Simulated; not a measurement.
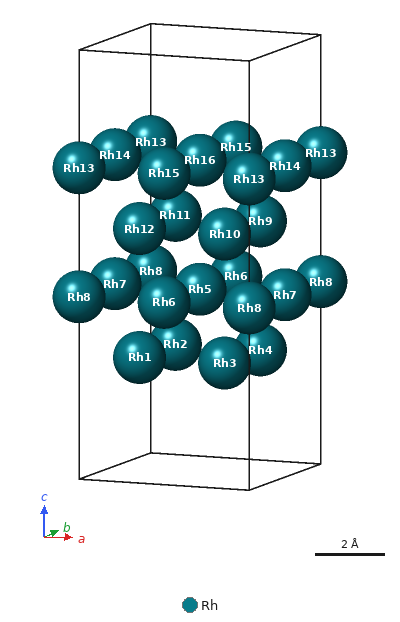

**Figure 1.** The structure as given in the input (spheres-only view of the cell of the calculation, with the vacuum cut short, seen slightly off an axis; atoms are numbered from 1 in the order of the input). An atom can appear more than once, as a periodic image.

# Geometry relaxation of Rh (part 1 of 3)

System: Rh (slab, 16 atoms in the cell).
Method: DFT PBE, scalar-relativistic, plane waves, PAW, no spin polarisation.

The structure derives from an entry of the Crystallography Open Database. The input holds or restrains some coordinates. Figures and captions count atoms from 1; the log counts them from 0 in places.

## The input
```yaml
crystal:
  lattice:
    - [5.4164069181, 0.0, 0.0]
    - [0.0, 5.4164069181, 0.0]
    - [0.0, 0.0, 22.7449670922]
  atoms:
    - { symbol: Rh, position: [0.25, 0.25, 0.3737090481] }
    - { symbol: Rh, position: [0.25, 0.75, 0.3737090481] }
    - { symbol: Rh, position: [0.75, 0.25, 0.3737090481] }
    - { symbol: Rh, position: [0.75, 0.75, 0.3737090481] }
    - { symbol: Rh, position: [0.5, 0.5, 0.457903016] }
    - { symbol: Rh, position: [0.5, 0.0, 0.457903016] }
    - { symbol: Rh, position: [0.0, 0.5, 0.457903016] }
    - { symbol: Rh, position: [0.0, 0.0, 0.457903016] }
    - { symbol: Rh, position: [0.75, 0.75, 0.542096984] }
    - { symbol: Rh, position: [0.75, 0.25, 0.542096984] }
    - { symbol: Rh, position: [0.25, 0.75, 0.542096984] }
    - { symbol: Rh, position: [0.25, 0.25, 0.542096984] }
    - { symbol: Rh, position: [0.0, 0.0, 0.6262909519] }
    - { symbol: Rh, position: [0.0, 0.5, 0.6262909519] }
    - { symbol: Rh, position: [0.5, 0.0, 0.6262909519] }
    - { symbol: Rh, position: [0.5, 0.5, 0.6262909519] }
basis:
  ecutwfc: 420
kpoints:
  mp_grid: { grid: [6, 6, 1] }
hamiltonian:
  xc: pbe
scf:
  occupations: { method: gaussian, width: 0.1 }
output:
  forces: true
  eigenvalues: true
  write_density: true
  write_potential: true
  elf: true
  volumetric_format: npy
relax:
  adjacent_minimum: "off"
  f_tol: 0.03
  max_steps: 70
  constraints: [{ sites: [0, 1, 2, 3, 4, 5, 6, 7] }]
efield:
  axis: 3
  dipole_correction: true
```

Hardware: 4 threads of Intel Xeon (Sapphire Rapids), 64 GiB of memory available, shared host.

Launched with:
```bash
dft run input.yaml --threads 4 --pin off --max-ram 10240MiB --backend cpu --events-out ev --progress --plain --runs-dir out
```

## Log
```
Engine: dft, x86_64-unknown-linux-gnu
Pseudopotentials: kind: paw
Pseudopotential: Rh, paw, valence charge 17, recommended cutoff 420 eV (normal), Rh.paw
Functional definition: PBE
  parameter kappa = 0.804
  parameter beta = 0.06672455060314922
  exchange = pbe_x(kappa = kappa, mu = beta*pi^2/3)
  correlation = pbe_c(beta = beta)
Crystal: 16 atoms, lattice volume = 667.280 Å³
Basis set: ecut = 420 eV, 12969 PW (Γ), exchange–correlation on 80×80×320 points (8 copies of the dense FFT grid, shifted against one another)
Bands: 164, of which v1, the nominal top of the filled ones, is band 136 counted from 1 (135 counted from 0)
Symmetry: 32 space group operations
k-points: 10 of 36
Non-local potential: Rh, projectors of the file, l = 0: 3, l = 1: 2, l = 2: 2, l = 3: 1
PAW form: soft (Blöchl's): semilocal exchange-correlation on the pseudo side does not see the compensation charge
PAW one-centre angular grid: Rh, 590 points (default); XC on 64 Gauss nodes
Initial density: superposition of atomic densities (neutral atoms: chi_scale 0, normalization atom), corrected by the library's trained network
Initial wavefunctions: pseudopotential atomic-orbital guess
Functional: x = pbe(κ = 0.804, μ = 0.2195149727645171), c = pbe(β = 0.06672455060314922)
SCF iter   1: F=—  HF=-102437.125100 eV  |F-HF|=—  |Δ(HF+E_count)|=         —  Δρ=5.31e-3  dr2=6.16e-1  ethr=1.77e-3  p=0.000 e·Å  D=1.15e-13 V/Å  ΔV_dip=-0.00 eV  dr2_dipole=6.21e-7  V_vac-E_F(+/−)=4.75/4.75 eV  ⟨swp⟩=7.5  Hψ=6754  notcnv=0  defer=39
efield: sawtooth ramp at fractional position 0.9500 (placed from the atoms, in the widest stretch of the axis that holds none; the zero of the levels goes with the place), width 0.1000; the density the first Hamiltonian is built on has a dipole p = 0.000 e·Å; the dipole correction subtracts the counter field D = 1.15e-13 V/Å, which shifts the + side's vacuum level by -0.00 eV against the − side's; the planar-averaged density in the ramp window peaks in size at 1.8e-5 e/Å³
preconditioner: auto → LDOS  [metal: Δε(μ)=0.026 eV  Ē_g=5.038 eV  σ=0.100 eV  W_gap=0.15  n_scr=140 (ndim 8)  ℏωp=17.2 eV  f_vac=0.595  D(μ)=35.60/eV (n_scr^D=346)  β→1.0]
SCF iter   2: F=—  HF=-102437.129969 eV  |F-HF|=—  |Δ(HF+E_count)|=   4.87e-3  Δρ=4.91e-3  dr2=1.50e-1  ethr=2.27e-4  p=0.000 e·Å  D=2.55e-6 V/Å  ΔV_dip=-0.00 eV  dr2_dipole=1.10e-7  V_vac-E_F(+/−)=5.12/5.12 eV  ⟨swp⟩=2.0  Hψ=2541  notcnv=0  defer=122
SCF iter   3: F=—  HF=-102437.111114 eV  |F-HF|=—  |Δ(HF+E_count)|=   1.89e-2  Δρ=1.02e-3  dr2=2.70e-2  ethr=5.50e-5  p=-0.000 e·Å  D=-2.13e-6 V/Å  ΔV_dip=0.00 eV  dr2_dipole=4.92e-8  V_vac-E_F(+/−)=5.03/5.03 eV  ⟨swp⟩=2.0  Hψ=2229  notcnv=0  defer=122
SCF iter   4: F=—  HF=-102437.110614 eV  |F-HF|=—  |Δ(HF+E_count)|=   5.00e-4  Δρ=3.92e-4  dr2=1.98e-3  ethr=9.92e-6  p=0.000 e·Å  D=1.07e-6 V/Å  ΔV_dip=-0.00 eV  dr2_dipole=1.32e-8  V_vac-E_F(+/−)=5.06/5.06 eV  ⟨swp⟩=2.0  Hψ=2066  notcnv=0  defer=122
SCF iter   5: F=—  HF=-102437.109895 eV  |F-HF|=—  |Δ(HF+E_count)|=   7.19e-4  Δρ=1.09e-4  dr2=2.41e-4  ethr=7.28e-7  p=0.000 e·Å  D=2.44e-7 V/Å  ΔV_dip=-0.00 eV  dr2_dipole=5.57e-9  V_vac-E_F(+/−)=5.07/5.07 eV  ⟨swp⟩=2.0  Hψ=2207  notcnv=0  defer=122
SCF iter   6: F=-102437.109965 eV  HF=-102437.109955 eV  |F-HF|=9.65e-6  |Δ(HF+E_count)|=   6.01e-5  Δρ=3.14e-5  dr2=8.78e-6  ethr=8.27e-9  p=0.000 e·Å  D=1.18e-7 V/Å  ΔV_dip=-0.00 eV  dr2_dipole=2.42e-9  V_vac-E_F(+/−)=5.07/5.07 eV  ⟨swp⟩=22.3  Hψ=17536  notcnv=0
SCF 1 converged in 6 iterations: F = -102437.109965 eV  dr2 = 8.78e-6
  greatest PAW one-centre occupation: 1.000 electrons in one spin orbital (limit 2), on the Rh atom at site 11 (counted from 0), in its partial waves of l = 0
relax step   1: F+E_penalty+E_count = -102437.10996486 eV  Δ(F+E_penalty+E_count) = +0.000e0 eV  max|allowed force component| = 4.676e-1 eV/Å  Δτ_max = 0.0000 Å  (6 SCF iters, dr2 threshold 2.25e-5 eV, accepted)
Initial density: handed on by an earlier stage of this run
Initial wavefunctions: those handed on with the density
iter 1 solved again at ethr=2.16e-3 eV; its pass at ethr=3.10e-3 eV (dr2=5.87e0 eV) is discarded
SCF iter   1: F=—  HF=-102437.246122 eV  |F-HF|=—  |Δ(HF+E_count)|=         —  Δρ=1.17e-2  dr2=5.44e0  ethr=2.16e-3  p=-0.000 e·Å  D=-2.12e-6 V/Å  ΔV_dip=0.00 eV  dr2_dipole=1.65e0  V_vac-E_F(+/−)=5.04/5.04 eV  ⟨swp⟩=1.2  Hψ=5247  notcnv=0  defer=124
efield: sawtooth ramp at fractional position 0.9500 (handed on by an earlier solve), width 0.1000; the density the first Hamiltonian is built on has a dipole p = -0.000 e·Å; the dipole correction subtracts the counter field D = -2.12e-6 V/Å, which shifts the + side's vacuum level by +0.00 eV against the − side's; the planar-averaged density in the ramp window peaks in size at 4.5e-6 e/Å³
preconditioner: auto → LDOS  [metal: Δε(μ)=0.006 eV  Ē_g=5.189 eV  σ=0.100 eV  W_gap=0.03  n_scr=140 (ndim 8)  ℏωp=17.2 eV  f_vac=0.601  D(μ)=35.70/eV (n_scr^D=346)  β→1.0]
SCF iter   2: F=—  HF=-102437.181520 eV  |F-HF|=—  |Δ(HF+E_count)|=   6.46e-2  Δρ=4.57e-3  dr2=5.07e-1  ethr=2.00e-3  p=-0.004 e·Å  D=-1.06e-3 V/Å  ΔV_dip=0.02 eV  dr2_dipole=1.62e-1  V_vac-E_F(+/−)=5.11/5.09 eV  ⟨swp⟩=2.0  Hψ=1599  notcnv=0  defer=124
SCF iter   3: F=—  HF=-102437.161873 eV  |F-HF|=—  |Δ(HF+E_count)|=   1.96e-2  Δρ=2.77e-3  dr2=4.60e-2  ethr=1.86e-4  p=0.009 e·Å  D=2.32e-3 V/Å  ΔV_dip=-0.05 eV  dr2_dipole=2.48e-4  V_vac-E_F(+/−)=5.02/5.07 eV  ⟨swp⟩=2.1  Hψ=2373  notcnv=0  defer=127
SCF iter   4: F=—  HF=-102437.154425 eV  |F-HF|=—  |Δ(HF+E_count)|=   7.45e-3  Δρ=6.12e-4  dr2=6.07e-3  ethr=1.69e-5  p=0.001 e·Å  D=1.80e-4 V/Å  ΔV_dip=-0.00 eV  dr2_dipole=6.68e-4  V_vac-E_F(+/−)=5.07/5.08 eV  ⟨swp⟩=2.3  Hψ=2385  notcnv=0  defer=127
SCF iter   5: F=—  HF=-102437.153780 eV  |F-HF|=—  |Δ(HF+E_count)|=   6.45e-4  Δρ=3.38e-4  dr2=1.61e-3  ethr=2.23e-6  p=-0.000 e·Å  D=-2.45e-5 V/Å  ΔV_dip=0.00 eV  dr2_dipole=1.46e-4  V_vac-E_F(+/−)=5.07/5.07 eV  ⟨swp⟩=2.1  Hψ=2329  notcnv=0  defer=128
SCF iter   6: F=—  HF=-102437.153931 eV  |F-HF|=—  |Δ(HF+E_count)|=   1.52e-4  Δρ=1.47e-4  dr2=2.80e-4  ethr=5.93e-7  p=-0.001 e·Å  D=-1.82e-4 V/Å  ΔV_dip=0.00 eV  dr2_dipole=1.19e-5  V_vac-E_F(+/−)=5.07/5.07 eV  ⟨swp⟩=1.2  Hψ=1602  notcnv=0  defer=128
SCF iter   7: F=—  HF=-102437.153944 eV  |F-HF|=—  |Δ(HF+E_count)|=   1.26e-5  Δρ=4.68e-5  dr2=2.41e-5  ethr=1.03e-7  p=-0.001 e·Å  D=-3.16e-4 V/Å  ΔV_dip=0.01 eV  dr2_dipole=9.63e-7  V_vac-E_F(+/−)=5.08/5.07 eV  ⟨swp⟩=2.0  Hψ=2087  notcnv=0  defer=128
SCF iter   8: F=-102437.153955 eV  HF=-102437.153958 eV  |F-HF|=3.36e-6  |Δ(HF+E_count)|=   1.44e-5  Δρ=1.60e-5  dr2=4.70e-6  ethr=5.03e-9  p=-0.001 e·Å  D=-3.26e-4 V/Å  ΔV_dip=0.01 eV  dr2_dipole=8.07e-7  V_vac-E_F(+/−)=5.08/5.07 eV  ⟨swp⟩=22.1  Hψ=16115  notcnv=0
SCF 2 converged in 8 iterations: F = -102437.153955 eV  dr2 = 4.70e-6
relax step   2: F+E_penalty+E_count = -102437.15395494 eV  Δ(F+E_penalty+E_count) = -4.399e-2 eV  max|allowed force component| = 2.709e-1 eV/Å  Δτ_max = 0.1184 Å  (8 SCF iters, dr2 threshold 1.37e-5 eV, accepted)
iter 1 solved again at ethr=2.59e-4 eV; its pass at ethr=3.10e-3 eV (dr2=7.05e-1 eV) is discarded
SCF iter   1: F=—  HF=-102437.192344 eV  |F-HF|=—  |Δ(HF+E_count)|=         —  Δρ=4.48e-3  dr2=7.26e-1  ethr=2.59e-4  p=-0.001 e·Å  D=-3.25e-4 V/Å  ΔV_dip=0.01 eV  dr2_dipole=2.20e-1  V_vac-E_F(+/−)=5.09/5.08 eV  ⟨swp⟩=1.1  Hψ=4225  notcnv=0  defer=128
efield: sawtooth ramp at fractional position 0.9500 (handed on by an earlier solve), width 0.1000; the density the first Hamiltonian is built on has a dipole p = -0.001 e·Å; the dipole correction subtracts the counter field D = -3.25e-4 V/Å, which shifts the + side's vacuum level by +0.01 eV against the − side's; the planar-averaged density in the ramp window peaks in size at 3.6e-6 e/Å³
preconditioner: auto → LDOS  [metal: Δε(μ)=0.013 eV  Ē_g=5.162 eV  σ=0.100 eV  W_gap=0.07  n_scr=140 (ndim 8)  ℏωp=17.2 eV  f_vac=0.598  D(μ)=36.74/eV (n_scr^D=346)  β→1.0]
SCF iter   2: F=—  HF=-102437.182412 eV  |F-HF|=—  |Δ(HF+E_count)|=   9.93e-3  Δρ=1.91e-3  dr2=8.75e-2  ethr=2.59e-4  p=-0.001 e·Å  D=-1.39e-4 V/Å  ΔV_dip=0.00 eV  dr2_dipole=2.69e-2  V_vac-E_F(+/−)=5.07/5.06 eV  ⟨swp⟩=1.1  Hψ=1510  notcnv=0  defer=128
SCF iter   3: F=—  HF=-102437.179167 eV  |F-HF|=—  |Δ(HF+E_count)|=   3.25e-3  Δρ=1.10e-3  dr2=7.70e-3  ethr=3.22e-5  p=-0.005 e·Å  D=-1.23e-3 V/Å  ΔV_dip=0.03 eV  dr2_dipole=6.16e-5  V_vac-E_F(+/−)=5.10/5.07 eV  ⟨swp⟩=2.1  Hψ=2258  notcnv=0  defer=128
SCF iter   4: F=—  HF=-102437.177898 eV  |F-HF|=—  |Δ(HF+E_count)|=   1.27e-3  Δρ=2.58e-4  dr2=1.41e-3  ethr=2.83e-6  p=-0.001 e·Å  D=-3.11e-4 V/Å  ΔV_dip=0.01 eV  dr2_dipole=2.61e-4  V_vac-E_F(+/−)=5.08/5.07 eV  ⟨swp⟩=2.4  Hψ=2434  notcnv=0  defer=128
SCF iter   5: F=—  HF=-102437.177303 eV  |F-HF|=—  |Δ(HF+E_count)|=   5.95e-4  Δρ=1.42e-4  dr2=3.04e-4  ethr=5.17e-7  p=-0.001 e·Å  D=-2.55e-4 V/Å  ΔV_dip=0.01 eV  dr2_dipole=4.48e-5  V_vac-E_F(+/−)=5.08/5.07 eV  ⟨swp⟩=2.0  Hψ=2131  notcnv=0  defer=128
SCF iter   6: F=—  HF=-102437.177347 eV  |F-HF|=—  |Δ(HF+E_count)|=   4.36e-5  Δρ=5.04e-5  dr2=3.05e-5  ethr=1.12e-7  p=-0.001 e·Å  D=-2.00e-4 V/Å  ΔV_dip=0.00 eV  dr2_dipole=3.25e-9  V_vac-E_F(+/−)=5.08/5.07 eV  ⟨swp⟩=1.5  Hψ=1784  notcnv=0  defer=128
SCF iter   7: F=-102437.177351 eV  HF=-102437.177350 eV  |F-HF|=7.33e-7  |Δ(HF+E_count)|=   3.34e-6  Δρ=1.93e-5  dr2=4.16e-6  ethr=1.69e-9  p=-0.001 e·Å  D=-1.45e-4 V/Å  ΔV_dip=0.00 eV  dr2_dipole=1.25e-7  V_vac-E_F(+/−)=5.07/5.07 eV  ⟨swp⟩=21.4  Hψ=15816  notcnv=0
SCF 3 converged in 7 iterations: F = -102437.177351 eV  dr2 = 4.16e-6
relax step   3: F+E_penalty+E_count = -102437.17735111 eV  Δ(F+E_penalty+E_count) = -2.340e-2 eV  max|allowed force component| = 5.370e-3 eV/Å  Δτ_max = 0.0479 Å  (7 SCF iters, dr2 threshold 4.59e-6 eV, accepted)
iter 1 solved again at ethr=1.54e-9 eV; its pass at ethr=3.10e-3 eV (dr2=4.18e-6 eV) is discarded
```

Time and hardware: the PBE relaxation behind this (16 atoms in its input) took 88 s of wall time on 4 threads of Intel Xeon Platinum 8488C (Sapphire Rapids). The machine was shared, so the time is rough. The program was a development build.
